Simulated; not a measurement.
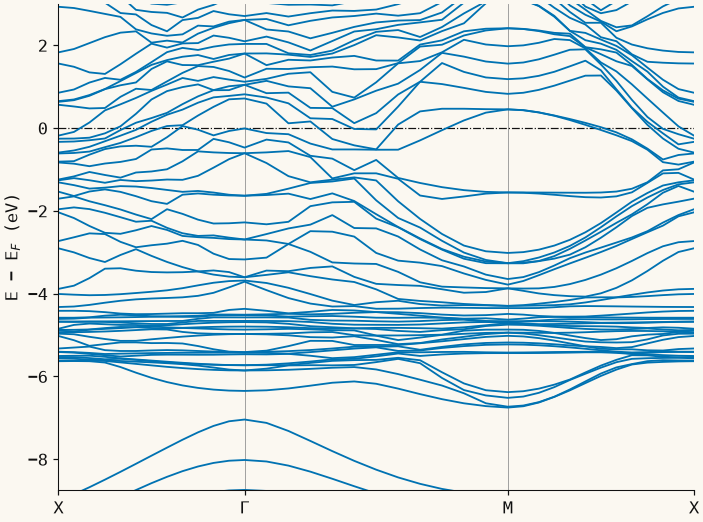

Band structure. Energies are counted from the Fermi level.

Which of these calculations gave it?
A. a (100) slab cut from Sb2Au (Fm-3m), ended by Au above and Sb below, 12 atoms in the cell; PBE
B. LuSb (slab), 2 atoms in the cell, honeycomb type, biaxial strain +0.070, atoms relaxed; PBE+D3(BJ)
C. Gd2CCl2 (slab), 5 atoms in the cell, M2XT2 type, biaxial strain +0.040, atoms relaxed; PBE+D3(BJ)

Answer. A. A metal: 6 bands cross the Fermi level along this path.

Computed with an electronic-structure code: DFT PBE, scalar-relativistic, plane waves, PAW, no spin polarisation, 7×7×1 k mesh, 420 eV cutoff, Gaussian smearing of 0.1 eV.

Spin-orbit coupling is left out, which matters for Au.

Timing: 3 timed runs behind this (inputs of 2 to 12 atoms) took 19 s to 2.4 min of wall time each, on 2 to 4 threads of Arm Neoverse V1 or Arm Neoverse V2. The hosts were shared with other jobs. The program was a development build.
